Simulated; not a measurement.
A structure file:

```
Si
1.0
     9.43118    0.00000    0.00000
    -4.71559    8.16764    0.00000
     0.00000    0.00000    5.66606
Si
24
Direct
  0.93353 0.56503 0.08262
  0.73313 0.76830 0.25072
  0.00000 0.00000 0.71243
  0.70183 0.60020 0.58405
  0.56503 0.63150 0.91738
  0.96484 0.73313 0.74928
  0.00000 0.00000 0.28757
  0.10163 0.70183 0.41595
  0.60020 0.89837 0.41595
  0.39980 0.10163 0.58405
  0.66667 0.33333 0.04576
  0.36850 0.93353 0.91738
  0.23170 0.96484 0.25072
  0.63150 0.06647 0.08262
  0.66667 0.33333 0.62091
  0.76830 0.03516 0.74928
  0.26687 0.23170 0.74928
  0.06647 0.43497 0.91738
  0.33333 0.66667 0.37909
  0.03516 0.26687 0.25072
  0.89837 0.29817 0.58405
  0.29817 0.39980 0.41595
  0.33333 0.66667 0.95424
  0.43497 0.36850 0.08262
```

> Work out the structure from the coordinates.

The element is silicon. The structure has R-3 (No. 148) symmetry and a rhombohedral (trigonal R) lattice. The cell holds 24 atoms. Si is linked to four Si at 2.34 to 2.41 Å. The bonds build a three-dimensional framework.

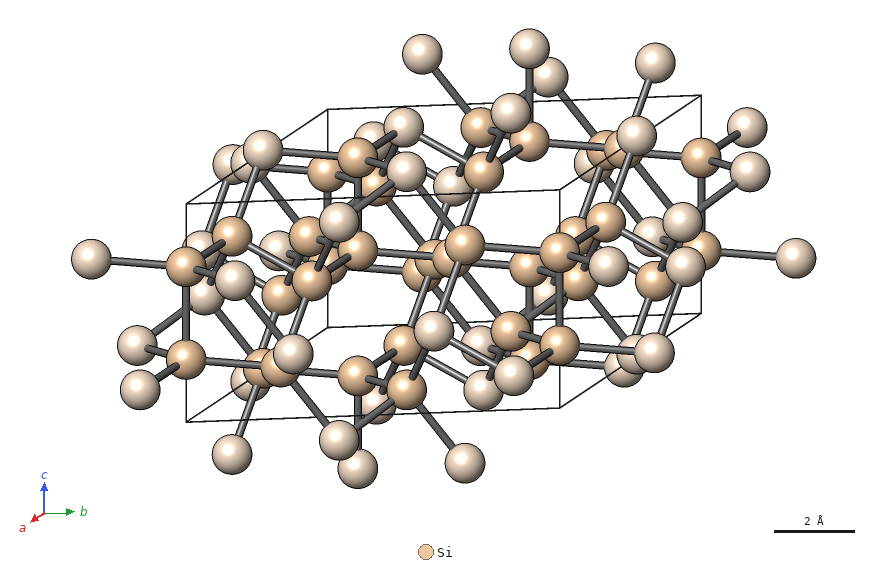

Ball-and-stick drawing of the structure, looking slightly off an axis. The parallelepiped is the conventional unit cell. The first bonded neighbours in the surrounding cells are also shown, in fainter colours. Colours: silicon light orange.

Provenance: a structure listed in the Materials Project. A relaxation with DFT r2SCAN, scalar-relativistic, plane waves, PAW gave the geometry drawn.

Timing: the r2SCAN cell relaxation behind this (8 atoms in its input) took 2 min on one thread (processor not recorded). The program was a development build.
